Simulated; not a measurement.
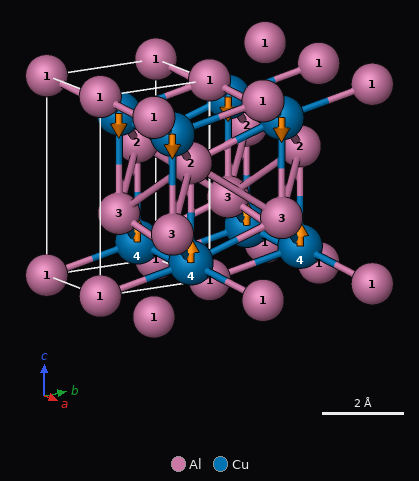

This is a relaxation of solid Al3Cu2 (a generated structure, set up in P-3m1). The starting structure is drawn; orange arrows show the displacements (the part carried along by the change of the cell is left out), 10 times their true length.

A ball-and-stick model of the cell of the calculation, repeated 2 × 2 × 1 with one cell outlined, seen slightly off an axis.

Case: Ni → Cu on all its sites, cell and atoms relaxed.

These are results of DFT PBE, scalar-relativistic, plane waves, PAW, not measurements.

The input:
```yaml
crystal:
  lattice:
    - [4.1128991272, 0.0, 0.0]
    - [-2.0564495636, 3.5618751274, 0.0]
    - [0.0, 0.0, 4.9904927901]
  atoms:
    - { symbol: Al, position: [0.0, 0.0, 0.0] }
    - { symbol: Al, position: [0.3333333333, 0.6666666667, 0.647616102] }
    - { symbol: Al, position: [0.6666666667, 0.3333333333, 0.352383898] }
    - { symbol: Cu, position: [0.3333333333, 0.6666666667, 0.1465844826] }
    - { symbol: Cu, position: [0.6666666667, 0.3333333333, 0.8534155174] }
basis:
  ecutwfc: 420
kpoints:
  mp_grid: { grid: [12, 12, 8] }
hamiltonian:
  xc: pbe
scf:
  occupations: { method: gaussian, width: 0.1 }
output:
  forces: true
  stress: true
  eigenvalues: true
relax:
  adjacent_minimum: "off"
  f_tol: 0.01
  max_steps: 60
  cell: { stress_tol: 0.1 }
```

Launched with:
```bash
dft run input.yaml --threads 1 --pin off --max-ram 2560MiB --backend cpu --events-out ev --progress --plain --runs-dir out
```

**Which element moves most?**

Copper: up to 0.064 Å, against 0.005 Å for aluminium.

**What happened in the run?**

The largest moves relative to the cell, 0.064 Å, are those of Cu4 and Cu5. Cu5 goes along −c. By element the largest moves are Cu 0.064 Å, Al 0.005 Å. The volume changes by +2.5 %, with a = b 4.113 → 4.144 Å (+0.8 %), c 4.990 → 5.037 Å (+0.9 %). Among the contacts that change: Cu4–Cu5 2.789 → 2.881 Å, Al2–Cu4 2.490 → 2.573 Å, Al1–Cu4 2.485 → 2.524 Å, Al2–Cu4 (another image) 2.500 → 2.464 Å. The space group stays P-3m1 (No. 164). After 3 accepted moves (4 points after the start) the energy has fallen by 8.7 meV per atom. Largest force component: 0.48 eV/Å at the start, 0.006 eV/Å at the end. The pressure goes from 2.78 to −0.01 GPa. At 1 point the geometry stayed and the basis and grid were re-selected for the new cell (energy shift of 0.2 meV per atom at most each time). Cost: 85 s on 1 thread of Arm Neoverse V1, on a shared host, peak memory 0.5 GiB.
